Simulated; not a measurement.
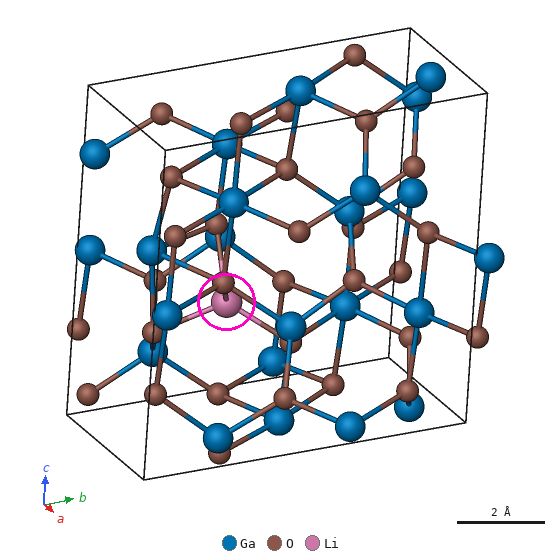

View slightly off an axis, drawn as a ball-and-stick model. The box is the supercell; atoms on or close to its faces, edges and corners are drawn wherever they repeat. The host is Ga₂O₃, in a cell of 40 sites, and the cell is neutral. A ring marks the defect's site.

> Describe the defect.

An interstitial lithium atom. It is bonded to four O at about 1.8 to 2.2 Å.

Run with DFT PBE, scalar-relativistic, plane waves, PAW and these settings: plane waves to 420 eV, k-point mesh 2×2×2, Gaussian smearing of 0.02 eV, collinear spins.

> Does the defective cell carry a moment?

No net moment in this solution.

The atoms were relaxed in the host's cell with DFT PBE, scalar-relativistic, plane waves, PAW.

Run time: the PBE relaxation behind this (41 atoms in its input) took 4.4 min on 8 threads of Arm Neoverse V1, with a peak memory of 3.7 GiB. The machine was shared, and the program was a development build.
